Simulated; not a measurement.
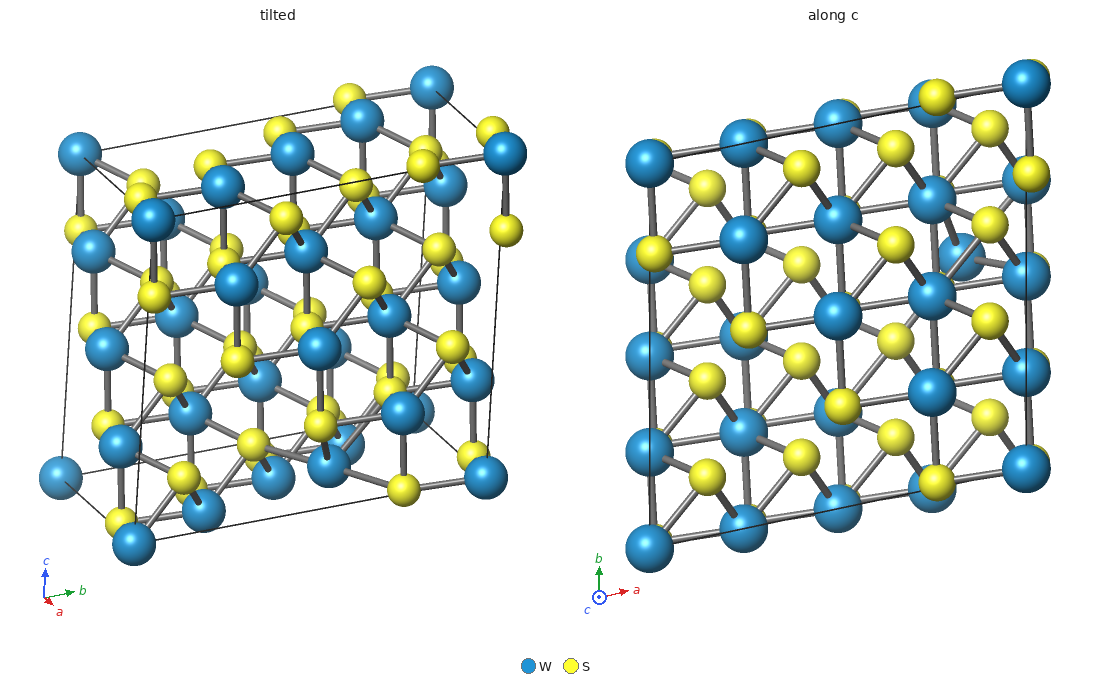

Structure drawing (ball-and-stick), viewed slightly off an axis and along the c axis. Thin lines show the simulation cell, with boundary atoms drawn in all their periodic places. Cell: a = 10.491 Å, b = 10.491 Å, c = 10.491 Å, α = 74.85°, β = 74.85°, γ = 74.85°.

What structure is drawn here?

- The formula is W17S32.
- Counting shared atoms by their share gives 17 W, 32 S, or 49 atoms.
- The W atoms are each bonded to six S at about 2.4 to 2.9 Å. Some metal-metal contacts may not be counted.
- The bonds build a three-dimensional framework.

The cell started as a structure listed in the Materials Project, repeated into a supercell with a point defect put in. Earlier steps of the study may have refined or changed the cell and positions. It was set up as input for a calculation with the program.
